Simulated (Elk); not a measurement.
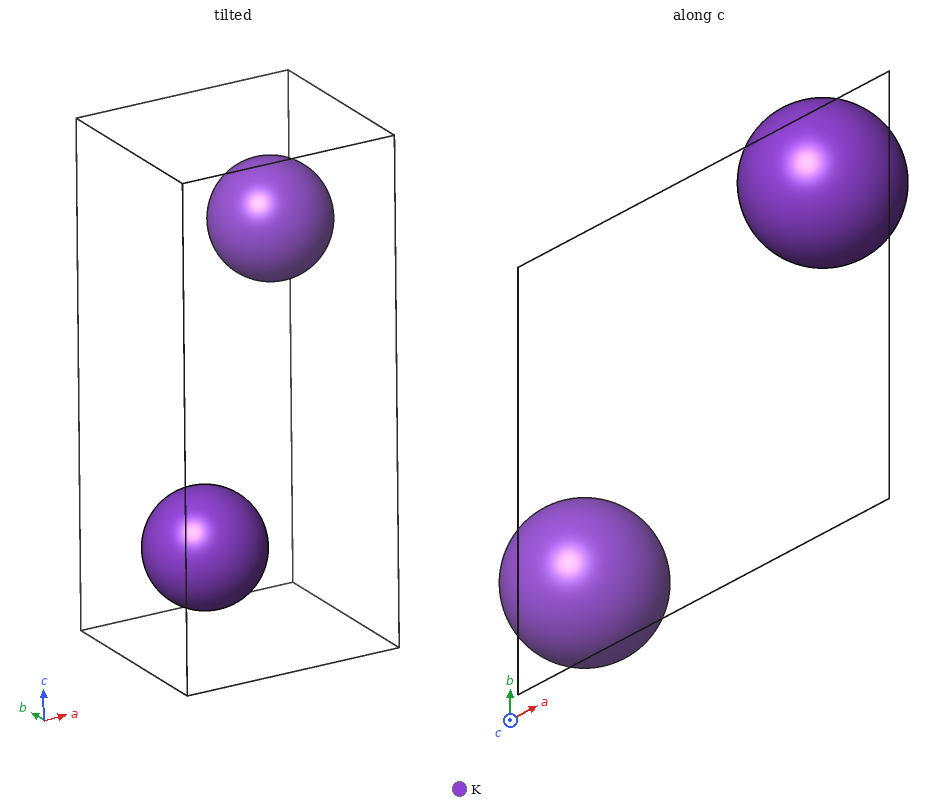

The image is a spheres-only drawing of a crystal, viewed slightly off an axis and along the c axis. Lines trace the edges of the conventional unit cell.

The cell is given by a = 4.683 Å, b = 4.767 Å, c = 7.813 Å, α = 88.43°, β = 89.60°, γ = 62.12°.

**How many atoms belong to the cell?**

2 (potassium), counting shared atoms by their share.

**State the space group and its number.**

P-1 (No. 2), with K on 2i.

The model was built from a structure listed in the Materials Project. The cell was then strained or its atoms displaced on purpose. It was run through Elk as a DFT input.

Timing: the Elk run behind this (2 atoms in its input) took 3.8 min of wall time on one thread (processor not recorded). Launch command: `OMP_NUM_THREADS=1 elk`.
